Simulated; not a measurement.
Run report: SrO, geometry relaxation (part 1 of 2)

The run: geometry relaxation of SrO (Fm-3m, 2 atoms in the cell). Method and program: DFT PBEsol, scalar-relativistic, plane waves, PAW, no spin polarisation.

The structure derives from an entry of the Crystallography Open Database. Figures and captions count atoms from 1; the log counts them from 0 in places.

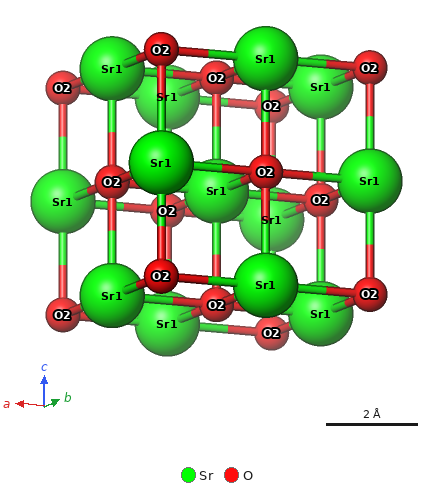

**Figure 1.** The starting structure (ball-and-stick view of the cell 4 times as large as that of the calculation, set on its symmetry axes, seen at an oblique angle; atoms are numbered from 1 in the order of the input). Near neighbours in the crystal (not all of them lie inside the picture): Sr has 6 O at 2.56 Å; O has 6 Sr at 2.56 Å.

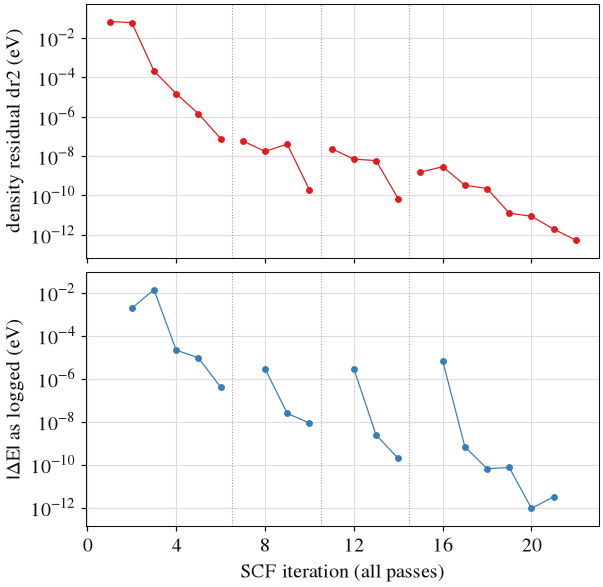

**Figure 2.** Convergence of the self-consistent field: density residual dr2 and size of the energy change against the SCF iteration. The dotted lines part the SCF passes of the relaxation: geometry steps, rejected trials and re-solves on a re-selected basis. The passes take 6, 4, 4 and 8 iterations.

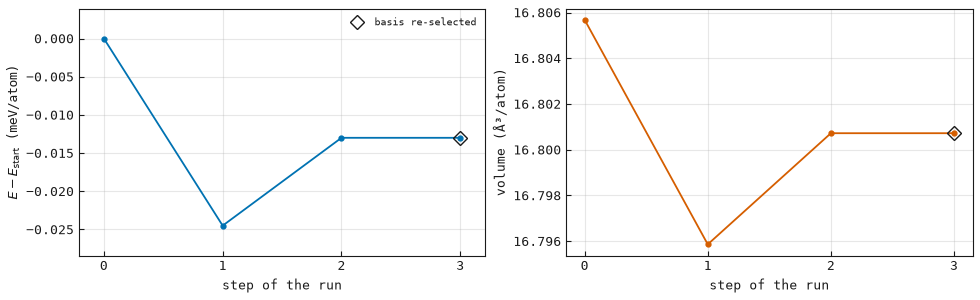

**Figure 3.** Progress of the relaxation, step by step (the first geometry is step 0 here and step 1 in the log). The energy falls by next to nothing (0.0 meV per atom) in 2 geometry steps. All forces vanish by symmetry, so only the cell relaxes. The pressure goes from −0.03 to 0.00 GPa. No atom moves by more than 0.005 Å. The lattice vectors keep their values. The space group stays Fm-3m (No. 225). A last SCF at the same geometry on a re-selected plane-wave basis shifts the energy by next to nothing (0.0 meV per atom).

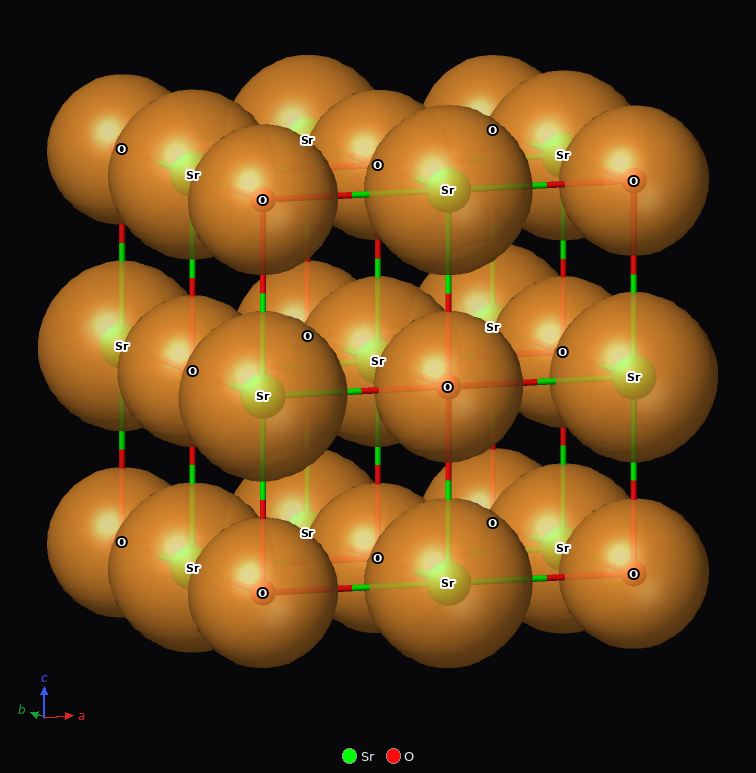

**Figure 4.** Isosurface of the valence charge density (pseudo) at 0.4 e/Å³ (orange), seen slightly off an axis. Sticks mark near contacts. The outline is the cell set on symmetry axes. At this value the density breaks into separate islands; it holds about 80 % of the electrons treated as valence (semicore included). It is pinched off along the Sr–O (2.56 Å) contacts. On the grid the lowest density along these lines, outside the cores, is 0.24 e/Å³ (Sr–O, 2.56 Å). The fields are those of the smooth PAW valence density.

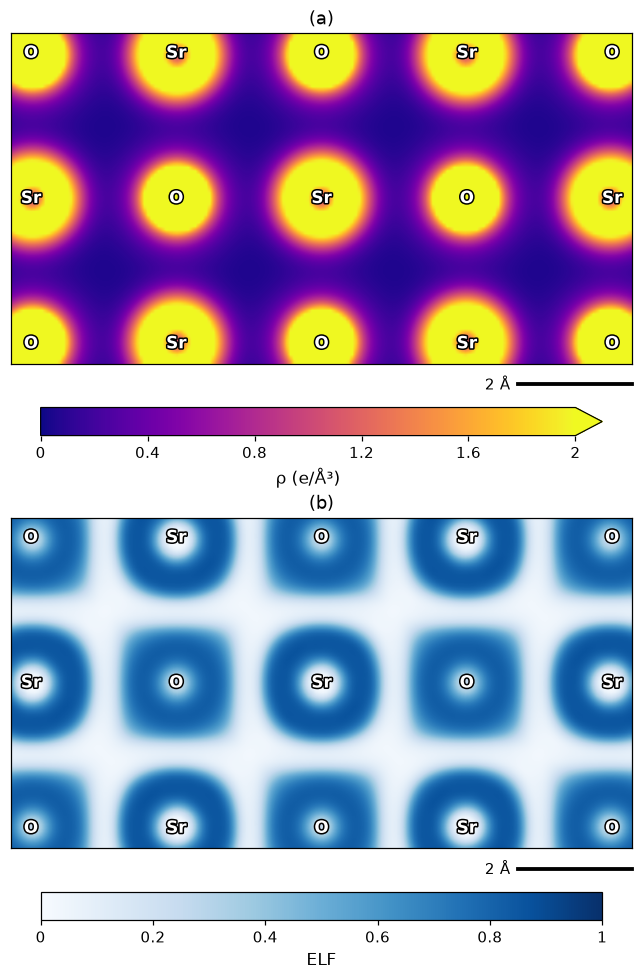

**Figure 5.** (a) valence pseudo-density; (b) ELF on the (100) plane of the conventional cell. The plane passes through Sr and O nuclei. Sr–O (2.56 Å): ρ at the midpoint is about 0.24 e/Å³; the ELF is about 0.10 at the midpoint (a largely ionic contact). Away from the nuclei the density in this plane falls to 0.06 e/Å³ at its lowest. The strong features right at Sr lie inside the PAW spheres (semicore, d or f shells) and say nothing about bonding.

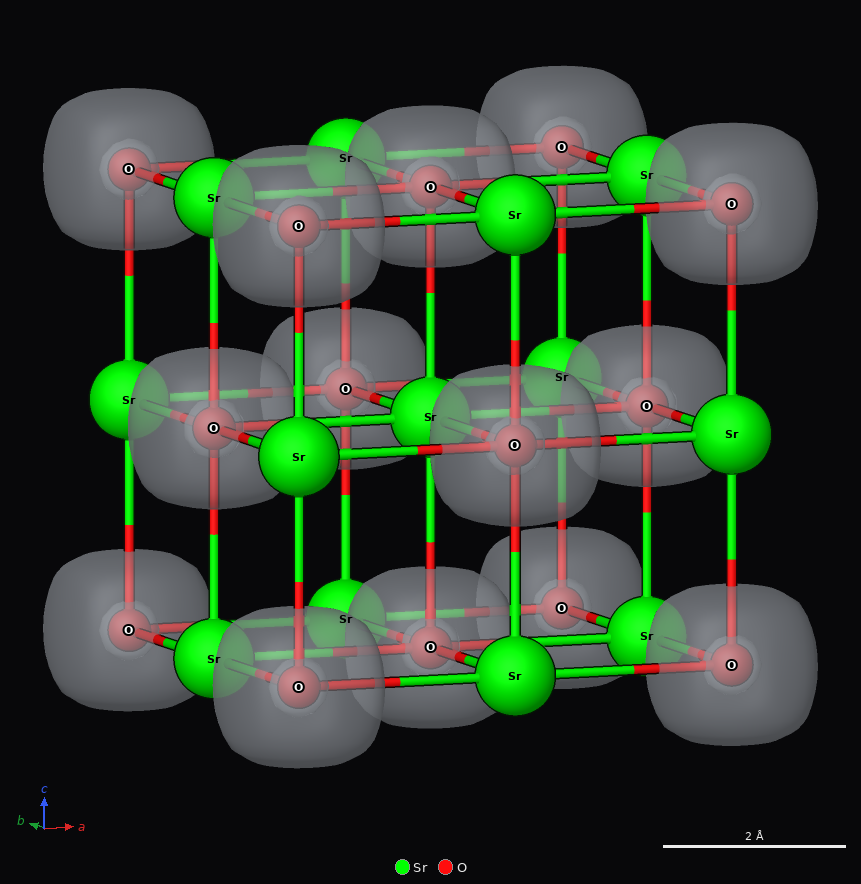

**Figure 6.** Isosurface of the electron localisation function at 0.65 (grey), seen slightly off an axis. Core shells and regions of very low density are left out. Sticks mark near contacts. The outline is the cell set on symmetry axes. Values along some short contacts: Sr–O (2.56 Å): the ELF is about 0.10 at the midpoint (two separate closed shells).

The input that produced these results follows, with the program's output.

## Input file
```yaml
crystal:
  lattice:
    - [0.0, 2.5614471236, 2.5614471236]
    - [2.5614471236, 0.0, 2.5614471236]
    - [2.5614471236, 2.5614471236, 0.0]
  atoms:
    - { symbol: Sr, position: [0.5, 0.5, 0.5] }
    - { symbol: O, position: [0.0, 0.0, 0.0] }
basis:
  ecutwfc: 420
kpoints:
  mp_grid: { grid: [8, 8, 8] }
hamiltonian:
  xc: pbesol
scf:
  occupations: { method: fixed }
output:
  forces: true
  stress: true
  eigenvalues: true
  write_density: true
  write_potential: true
  elf: true
  volumetric_format: npy
relax:
  adjacent_minimum: "off"
  f_tol: 0.001
  max_steps: 60
  cell: { stress_tol: 0.01 }
```

Launched with:
```bash
dft run input.yaml --threads 1 --pin off --max-ram 2560MiB --backend cpu --events-out ev --progress --plain --runs-dir out
```

## What the program printed
```
Engine: dft, aarch64-unknown-linux-gnu
Pseudopotentials: kind: paw
Pseudopotential: Sr, paw, valence charge 10, recommended cutoff 420 eV (normal), Sr.paw
Pseudopotential: O, paw, valence charge 6, recommended cutoff 420 eV (normal), O.paw
Functional definition: PBEsol
  exchange = pbesol_x
  correlation = pbesol_c
Crystal: 2 atoms, lattice volume = 33.611 Å³
Basis set: ecut = 420 eV, 645 PW (Γ), exchange–correlation on 50×50×50 points (8 copies of the dense FFT grid, shifted against one another)
Bands: 12, of which v1, the nominal top of the filled ones, is band 8 counted from 1 (7 counted from 0)
Symmetry: 48 space group operations
Space group: Fm-3m (ITA 225), of the structure as read, at distance tolerance 3.2e-5 Å
k-points: 29 of 512
Non-local potential: Sr, projectors of the file, l = 0: 3, l = 1: 2, l = 2: 2
Non-local potential: O, projectors of the file, l = 0: 2, l = 1: 2, l = 2: 1
PAW form: soft (Blöchl's): semilocal exchange-correlation on the pseudo side does not see the compensation charge
PAW frozen core: Sr, regenerated for the run's functional, and the local potential with it (the file was generated under x = pbe(κ = 0.804, μ = 0.2195149727645171), c = pbe(β = 0.06672455060314922))
PAW frozen core: O, regenerated for the run's functional, and the local potential with it (the file was generated under x = pbe(κ = 0.804, μ = 0.2195149727645171), c = pbe(β = 0.06672455060314922))
PAW one-centre angular grid: Sr, 110 points (default); XC on 64 Gauss nodes
PAW one-centre angular grid: O, 110 points (default); XC on 64 Gauss nodes
Initial density: superposition of atomic densities (neutral atoms: chi_scale 0, normalization atom), corrected by the library's trained network
Initial wavefunctions: pseudopotential atomic-orbital guess
Functional: x = pbesol(κ = 0.804, μ = 0.12345679012345678), c = pbesol(β = 0.046)
SCF iter   1: F=—  HF=-4056.131014 eV  |F-HF|=—  |Δ(HF+E_count)|=         —  Δρ=1.45e-2  dr2=6.74e-2  ethr=1.77e-3  ⟨swp⟩=5.8  Hψ=2227  notcnv=0  defer=51
preconditioner: auto → none  [insulator: Δε(μ)=2.957 eV  Ē_g=16.045 eV  n_scr=8 (ndim 8)  ℏωp=24.0 eV  f_vac=0.000  ε∞_Penn≈3.2]
SCF iter   2: F=—  HF=-4056.129143 eV  |F-HF|=—  |Δ(HF+E_count)|=   1.87e-3  Δρ=1.41e-2  dr2=5.94e-2  ethr=4.21e-4  ⟨swp⟩=2.0  Hψ=776  notcnv=0  defer=55
SCF iter   3: F=—  HF=-4056.115512 eV  |F-HF|=—  |Δ(HF+E_count)|=   1.36e-2  Δρ=8.45e-4  dr2=2.10e-4  ethr=3.71e-4  ⟨swp⟩=2.0  Hψ=487  notcnv=0  defer=49
SCF iter   4: F=—  HF=-4056.115533 eV  |F-HF|=—  |Δ(HF+E_count)|=   2.11e-5  Δρ=3.44e-4  dr2=1.47e-5  ethr=1.31e-6  ⟨swp⟩=2.0  Hψ=588  notcnv=0  defer=56
SCF iter   5: F=—  HF=-4056.115543 eV  |F-HF|=—  |Δ(HF+E_count)|=   9.16e-6  Δρ=7.26e-5  dr2=1.42e-6  ethr=9.21e-8  ⟨swp⟩=2.0  Hψ=576  notcnv=0  defer=30
SCF iter   6: F=-4056.115542 eV  HF=-4056.115542 eV  |F-HF|=5.70e-8  |Δ(HF+E_count)|=   4.02e-7  Δρ=1.78e-5  dr2=7.75e-8  ethr=6.25e-10  ⟨swp⟩=11.2  Hψ=3086  notcnv=0
SCF 1 converged in 6 iterations: F = -4056.115542 eV  dr2 = 7.75e-8
  greatest PAW one-centre occupation: 0.987 electrons in one spin orbital (limit 2), on the Sr atom at site 0 (counted from 0), in its partial waves of l = 0
relax step   1: F+E_penalty+E_count = -4056.11554212 eV  Δ(F+E_penalty+E_count) = +0.000e0 eV  max|allowed force component| = 6.574e-29 eV/Å  Δτ_max = 0.0000 Å  P = -0.029 GPa  Ω = 33.611 Å³  (6 SCF iters, dr2 threshold 1.00e-7 eV, accepted)
Crystal: 2 atoms, lattice volume = 33.592 Å³
Initial density: handed on by an earlier stage of this run
Initial wavefunctions: those handed on with the density
iter 1 solved again at ethr=2.74e-10 eV; its pass at ethr=3.10e-3 eV (dr2=4.38e-8 eV) is discarded
```

A run of the PBEsol cell relaxation behind this (2 atoms in its input) took 4.7 s of wall time on one thread of Intel Xeon Platinum 8375C (Ice Lake). The host was shared, so the time is rough. The program was a development build.
